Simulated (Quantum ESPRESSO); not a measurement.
# TaN: 7 runs along one coordinate

System: TaN (P6/mmm, 6 atoms in the cell).
Method: Kohn-Sham DFT of a periodic cell, PBE, SG15 PBE 1.2, no spin polarisation (Quantum ESPRESSO 7.5).

The 7 runs differ only in the geometry, by an even scaling of the cell at fixed fractional positions. The structure derives from an entry of the Crystallography Open Database.

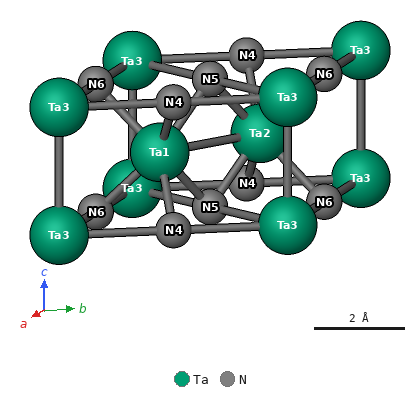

Figure 1. The structure of run 4 (ball-and-stick view of the cell of the calculation, seen slightly off an axis; atoms are numbered from 1 in the order of the input).

**Input of run 4**
```
&CONTROL
  calculation = 'scf'
  prefix = 'pwscf'
  outdir = './tmp'
  pseudo_dir = './pseudo'
  tprnfor = .true.
  tstress = .true.
  disk_io = 'nowf'
/
&SYSTEM
  ibrav = 0
  nat = 6
  ntyp = 2
  ecutwfc = 88
  nbnd = 62
  occupations = 'smearing'
  smearing = 'fd'
  degauss = 0.00367493
/
&ELECTRONS
  conv_thr = 1.2d-09
  electron_maxstep = 120
  mixing_beta = 0.5
/
ATOMIC_SPECIES
Ta   180.9479 Ta_ONCV_PBE-1.2.upf
N     14.0070 N_ONCV_PBE-1.2.upf
CELL_PARAMETERS angstrom
   5.1910000000    0.0000000000    0.0000000000
  -2.5955000000    4.4955378710    0.0000000000
   0.0000000000    0.0000000000    2.9080000000
ATOMIC_POSITIONS crystal
Ta     0.6666666667    0.3333333333    0.5000000000
Ta     0.3333333333    0.6666666667    0.5000000000
Ta     0.0000000000    0.0000000000    0.0000000000
N      0.0000000000    0.5000000000    0.0000000000
N      0.5000000000    0.5000000000    0.0000000000
N      0.5000000000    0.0000000000    0.0000000000
K_POINTS automatic
6 6 9 0 0 0
```

Command:
```bash
OMP_NUM_THREADS=1 mpirun -n 2 pw.x -nk 2 -in pw.in > pw.out
```

Run 6 differs from it as follows:
```diff
-   5.1910000000    0.0000000000    0.0000000000
-  -2.5955000000    4.4955378710    0.0000000000
-   0.0000000000    0.0000000000    2.9080000000
+   5.2593104652    0.0000000000    0.0000000000
+  -2.6296552326    4.5546964692    0.0000000000
+   0.0000000000    0.0000000000    2.9462675463
```

**Results, with one run withheld**

```tsv
run	volume per atom (Å³)	free energy per atom, from the lowest run given (meV)	pressure (GPa)
1	10.632	94.75	32.79
2	10.858	54.68	24.10
3	11.084	26.27	16.26
4	11.310	8.39	9.18
5	11.537	0.00	2.79
6	11.763	?	?
7	11.989	8.12	−8.17
```

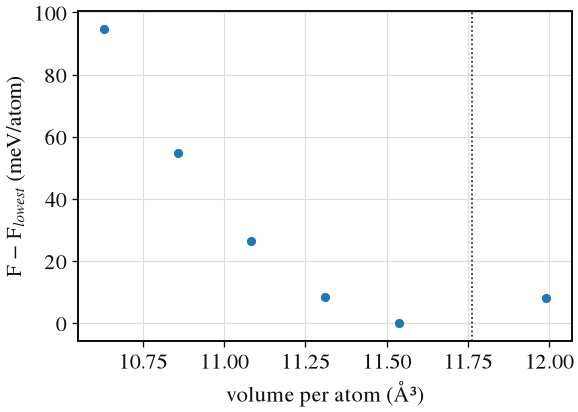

Figure 2. Free energy per atom of the runs given; the dotted line marks run 6.

Fit the runs given and predict run 6.

A cubic polynomial in V^(−2/3) (the Birch–Murnaghan form), fitted to the 6 runs given, misses them by at most 0.01 meV per atom. With x = V^(−2/3) − 0.19952 Å⁻², it reads F = 14.272 + 6267.3 x + 6.4857e+05 x² + 4.7835e+05 x³ (meV per atom). At run 6 it gives 0.20 meV per atom, and the run itself gives 0.19. The slope of the fit gives a pressure −dF/dV of −2.97 GPa there, and the run prints −2.98 GPa. The fit has its minimum at 11.643 Å³ per atom, where V d²F/dV² gives 297 GPa. Cell shape and fractional positions are held, so this is the stiffness under even scaling; the relaxed bulk modulus wasn't computed.

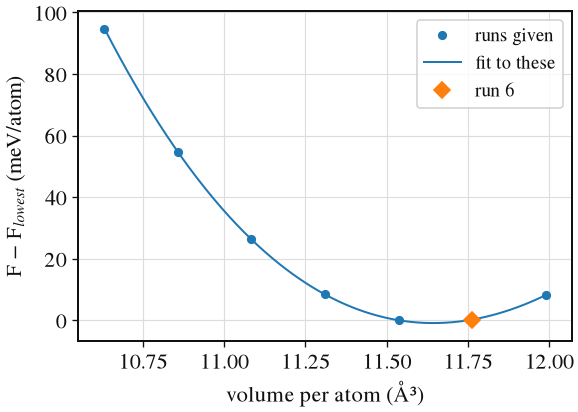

Figure 3. The fit and the withheld run.

**Some lines of the output (run 6)**
```
[...]
     total energy              =   -1549.44757713 Ry
     total energy              =   -1549.96362879 Ry
     total energy              =   -1550.01967884 Ry
     total energy              =   -1550.02414285 Ry
     total energy              =   -1550.02474147 Ry
     total energy              =   -1550.02475579 Ry
     total energy              =   -1550.02475571 Ry
     total energy              =   -1550.02475599 Ry
     total energy              =   -1550.02475601 Ry
     the Fermi energy is    27.1191 ev
!    total energy              =   -1550.02475601 Ry
     The total energy is F=E-TS. E is the sum of the following terms:
     Computing stress (Cartesian axis) and pressure
          total   stress  (Ry/bohr**3)                   (kbar)     P=      -29.76
```

Notes: Spin–orbit coupling is left out, which matters for Ta.

Cost: 7 timed runs behind this (PBE single point; inputs of 6 atoms) needed 2.8 to 3.1 min of wall time each (median 2.9 min), on 2 MPI ranks of Arm Neoverse V1. The hosts were shared with other jobs, which can slow a run.
